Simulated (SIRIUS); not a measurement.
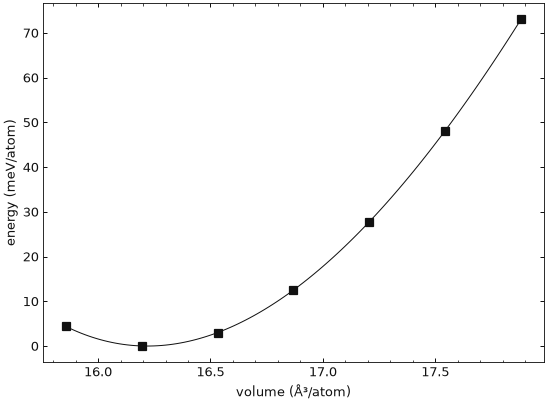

The figure shows the energy against volume.

Method: all-electron LAPW DFT, no spin polarisation; energies at scaled volumes of the given cell, shape and fractions fixed, counted from the fit's minimum, third-order Birch-Murnaghan fit (SIRIUS 7.12.0). Level: PBEsol.

Question: For which of these solids was it computed?
A. TiAu, Pmma (No. 51)
B. MgS, F-43m (No. 216)
C. SrCl₂, Fm-3m (No. 225)
D. K₂Se, Fm-3m (No. 225)

Answer: A, TiAu: energy from 0.02 meV/atom to 73.02 meV/atom, V0 16.22 Å³/atom, B0 166 GPa. The others give: MgS, energy from 0.23 meV/atom to 17.18 meV/atom, V0 22.55 Å³/atom, B0 57.8 GPa; K₂Se, energy from 0.09 meV/atom to 13.13 meV/atom, V0 36.75 Å³/atom, B0 17.2 GPa; SrCl₂, energy from 0.34 meV/atom to 23.43 meV/atom, V0 27.48 Å³/atom, B0 38.5 GPa.

For TiAu, limits of the calculation: spin-orbit coupling left out, heavy elements; the atomic fractions, and in a volume scan the shape, are frozen while scaling, which makes layered, chain and framework solids too stiff.

Run times: 4 timed runs behind this (PBEsol equation of state; inputs of 2 to 4 atoms) took 5 to 41 min of wall time each, on 1 to 2 threads of various AMD EPYC, Arm Neoverse and Intel Xeon processors. The hosts were shared, so the times are rough.
